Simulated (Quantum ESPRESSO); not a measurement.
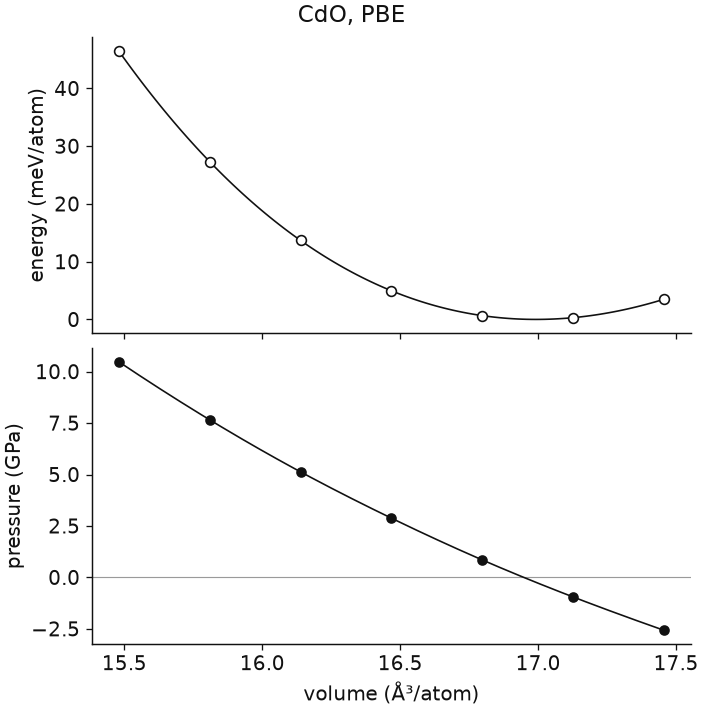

Computed with Quantum ESPRESSO 7.5: plane-wave DFT, no spin polarisation; energies at scaled volumes of the given cell, shape and fractions fixed, counted from the fit's minimum, third-order Birch-Murnaghan fit. Level: PBE.

k mesh 8×8×5; occupations Fermi–Dirac; smearing width 0.05 eV; potentials SSSP 1.3 efficiency PBE; wave cutoff 816.3 eV; density cutoff 6531 eV.

Starting cell:
```xyz
4
Lattice="3.6439 0.0000 0.0000 -1.8219 3.1557 0.0000 0.0000 0.0000 5.7285" Properties=species:S:1:pos:R:3 pbc="T T T"
Cd    0.0000    2.1038    5.7208
Cd    1.8219    1.0519    2.8566
O     0.0000    2.1038    2.2126
O     1.8219    1.0519    5.0768
```

Energy and pressure against volume for CdO, space group P6_3mc (No. 186).

A third-order Birch–Murnaghan fit gives V0 = 16.99 Å³/atom, B0 = 92.8 GPa and B′ = 4.7. The energy is 46.50 meV/atom at volume 15.48 Å³/atom and 3.48 meV/atom at 17.46 Å³/atom; the lowest computed point is at volume 17.13 Å³/atom (0.31 meV/atom), in a single well. The pressure falls from 10.48 GPa at volume 15.48 Å³/atom to −2.57 GPa at 17.46 Å³/atom, and changes sign near 16.95 Å³/atom.

Keep in mind: the atomic fractions, and in a volume scan the shape, are frozen while scaling, which makes layered, chain and framework solids too stiff.

Input of the run:
```
&CONTROL
  calculation = 'scf'
  prefix = 'pwscf'
  outdir = './tmp'
  pseudo_dir = './pseudo'
  tprnfor = .true.
  tstress = .true.
  disk_io = 'nowf'
/
&SYSTEM
  ibrav = 0
  nat = 4
  ntyp = 2
  ecutwfc = 60
  ecutrho = 480
  nbnd = 26
  occupations = 'smearing'
  smearing = 'fd'
  degauss = 0.00367493
/
&ELECTRONS
  conv_thr = 8d-10
  electron_maxstep = 120
  mixing_beta = 0.5
/
ATOMIC_SPECIES
Cd   112.4140 Cd.pbe-dn-rrkjus_psl.0.3.1.UPF
O     15.9990 O.pbe-n-kjpaw_psl.0.1.UPF
CELL_PARAMETERS angstrom
   3.6438946123    0.0000000000    0.0000000000
  -1.8219473062    3.1557053030    0.0000000000
   0.0000000000    0.0000000000    5.7284941100
ATOMIC_POSITIONS crystal
Cd     0.3333333333    0.6666666667    0.9986615200
Cd     0.6666666667    0.3333333333    0.4986615200
O      0.3333333333    0.6666666667    0.3862384800
O      0.6666666667    0.3333333333    0.8862384800
K_POINTS automatic
8 8 5 0 0 0
```

Command:
```bash
OMP_NUM_THREADS=1 pw.x -in pw.in > pw.out
```

Time and hardware: a run of the PBE equation of state behind this (4 atoms in its input) took 7.8 min of wall time on one thread of Arm Neoverse V1. The host was shared, so the time is rough.
